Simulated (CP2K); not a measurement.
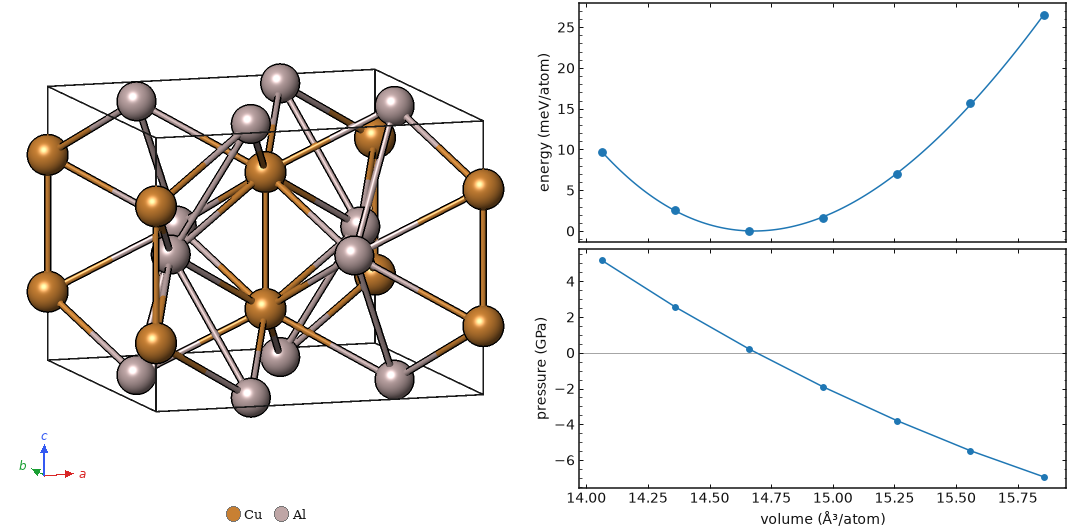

How it was computed, with CP2K 2026.2: DFT in Gaussian orbitals with a plane-wave density, no spin polarisation; energies at scaled volumes of the given cell, shape and fractions fixed, counted from the fit's minimum, third-order Birch-Murnaghan fit. Level: PBEsol.

| setting | value |
| --- | --- |
| k mesh | 7×7×7 |
| occupations | Fermi–Dirac |
| smearing width | 0.05 eV |
| potentials | GTH PBE with UZH TZVP basis |
| density cutoff | 6123 eV |
| program settings | ngrids 5, basis sets Cu TZVP-MOLOPT-PBE-GTH-q11, basis sets Al TZVP-MOLOPT-PBE-GTH-q3, cutoff ry 450 Ry, rel cutoff ry 60 Ry |

Cell as given: a = 4.935 Å, b = 4.935 Å, c = 4.935 Å, α = 104.13°, β = 104.13°, γ = 120.77°; 6 atoms.

Figure. Energy and pressure against volume for Al₂Cu, space group I4/mcm (No. 140). The conventional cell is drawn beside the plot.

A third-order Birch–Murnaghan fit gives V0 = 14.68 Å³/atom, B0 = 109 GPa and B′ = 6.2. The energy is 9.74 meV/atom at volume 14.06 Å³/atom and 26.52 meV/atom at 15.86 Å³/atom; the lowest computed point is at volume 14.66 Å³/atom (0.02 meV/atom), in a single well. The pressure falls from 5.18 GPa at volume 14.06 Å³/atom to −6.95 GPa at 15.86 Å³/atom, and changes sign near 14.69 Å³/atom.

Limits of the calculation: shape and atomic fractions are frozen while scaling, which makes layered, chain and framework solids too stiff.

The PBEsol equation of state behind this (6 atoms in its input) took 9 min of wall time on 3 threads of Arm Neoverse V1. The host was shared with other jobs, which can slow a run.
